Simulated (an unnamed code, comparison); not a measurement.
System: WP (orthorhombic MnP-type (B31)), space group Pnma (No. 62).

Method: density functional and related methods for the ideal system with static nuclei, beside a published experiment (unnamed code).

- measurement temperature: 300 K
- method: PBE
- wave cutoff: 420 eV
- k mesh: 6x12x6

The measurement: powder XRD, Rietveld refinement; powder.

Predict the comparison of calculated and measured values of the lattice constant. The cases: a; b; c.

The mean deviation, computed less measured, is 0.037 Å and the mean absolute deviation 0.037 Å; every computed value is too high. The values, computed (measured): a 5.766 (5.722); b 3.264 (3.243); c 6.256 (6.211).

```
value  computed lattice constant (Å)  measured
    a                          5.766     5.722
    b                          3.264     3.243
    c                          6.256     6.211
```

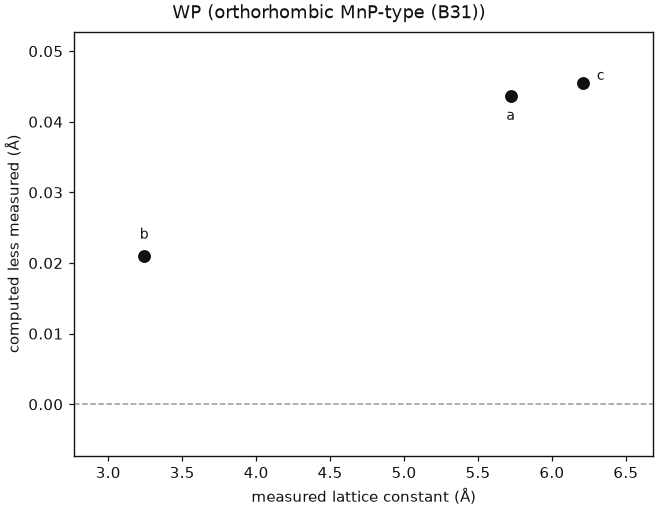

The deviations are plotted against the measured values.

Notes kept with the whole set of runs made for this paper; some concern runs or levels that aren't shown here:
- The PBE cell is sensitive to the k mesh: b moves from 3.281 to 3.264 Å between the 4×6×4 mesh of the earlier, looser relaxation and the final 6×12×6 mesh; a still denser mesh was not tried.
- The PBEsol cell is sensitive to the k mesh: b moves from 3.238 to 3.221 Å between the 4×6×4 mesh of the earlier, looser relaxation and the final 6×12×6 mesh; a still denser mesh was not tried.
- Warning in the output of PBE, cutoff lowered to 240 eV probe on 4×6×4, PBE, cutoff lowered to 240 eV prerelax on 4×6×4, PBE, cutoff lowered to 240 eV relax on 6×12×6, PBE, cutoff lowered to 240 eV tightm on 6×12×6: Warning: basis.ecutwfc = 240 eV is below the records' recommended 420 eV, and the density's cutoff is lower with it unless basis.ecutrho_ratio is high enough to keep the records' density cutoff: compare with a run at a higher cutoff
- Cells, moduli and phonons were computed without spin-orbit coupling.
- The levels marked 'coarse k mesh' or 'cutoff lowered' are unconverged on purpose, to show what the saving costs.
- The runs used are flagged as follows: more bands were taken in during the run (PBE tightm on 6×12×6); the cutoff lies below the one recommended for the datasets (PBE, cutoff lowered to 240 eV probe on 4×6×4, PBE, cutoff lowered to 240 eV prerelax on 4×6×4, PBE, cutoff lowered to 240 eV relax on 6×12×6, PBE, cutoff lowered to 240 eV tightm on 6×12×6).
- The levels differ in their occupations: smearing of 0.15 eV for PBE, coarse k mesh, PBE, cutoff lowered to 240 eV, PBE, PBEsol; smearing of 0.1 eV for LDA, PBE+D3(BJ), r2SCAN.

Wall times with 8 atoms in the input, where recorded: PBEsol single point, 2.2 s on 4 threads; PBE single point (2 runs), 10 to 19 s each on one thread; PBEsol cell relaxation (3 runs), 21 to 53 s each on 4 threads; PBE+D3(BJ) cell relaxation, 68 s on 4 threads; LDA cell relaxation, 74 s on 4 threads; PBE cell relaxation (7 runs), 78 s to 14 min each on 1 to 4 threads; r2SCAN cell relaxation, 2.4 min on 4 threads. They ran on various AMD EPYC, Arm Neoverse and Intel Xeon processors. Launch command of the longest: `dft run input.yaml --threads 1 --pin off --max-ram 2560MiB --backend cpu --events-out ev --progress --plain --runs-dir out`. Each time covers all that its run computed. The hosts were shared, and the unnamed code was a development build.
